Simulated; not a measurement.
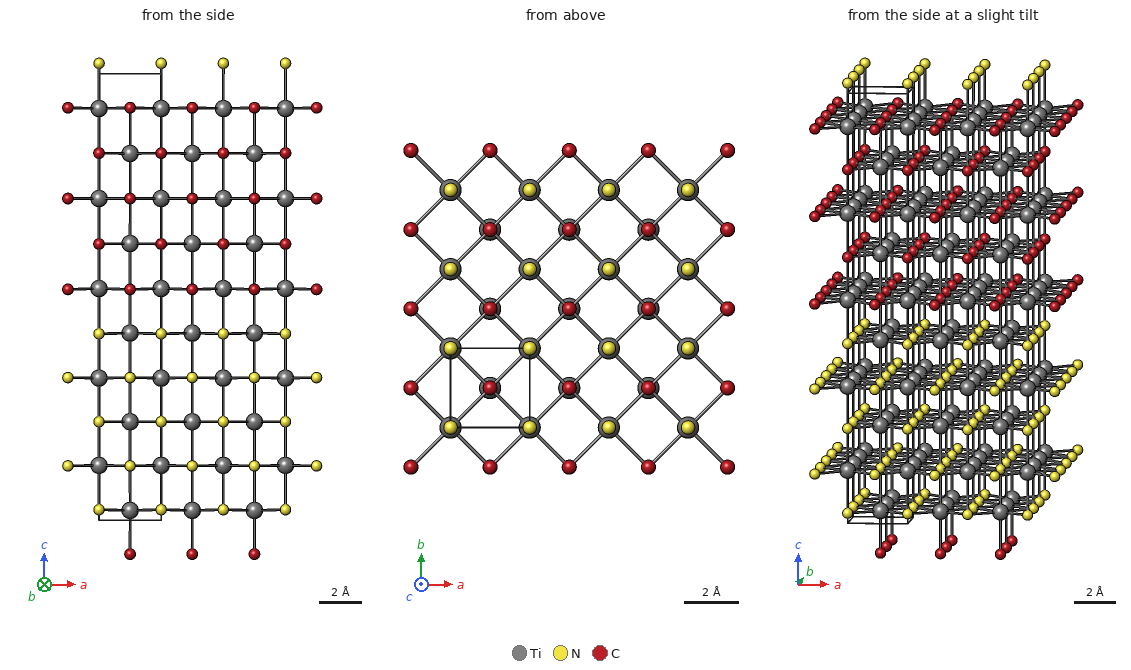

A ball-and-stick picture of a periodic stack of two materials, seen from the side, from above and from the side at a slight tilt; the box is the simulation cell in a reduced setting, and 3×3 cells are drawn in the plane (a layer on the cell's face shows at both ends).

What is joined to what, and on which faces?

TiN (1 0 0) (Fm-3m, 10 atoms) and TiC (1 0 0) (Fm-3m, 10 atoms).

Give the in-plane cell and the period of the stack.

The in-plane vectors are 2.97 and 2.97 Å long, those of TiN, to which TiC is strained; the stack repeats after 21.3 Å.

The atoms and the stacking vector were relaxed with DFT PBEsol, scalar-relativistic, plane waves, PAW, the in-plane cell held. The two parents, named as they started, are listed structures, not always the stable forms, and thin layers can change their stacking on relaxation.

Timing: the PBEsol cell relaxation behind this (20 atoms in its input) took 6.5 min on 4 threads of AMD EPYC 7571, with a peak memory of 1.8 GiB. The host was shared, so the time is rough. The program was a development build.
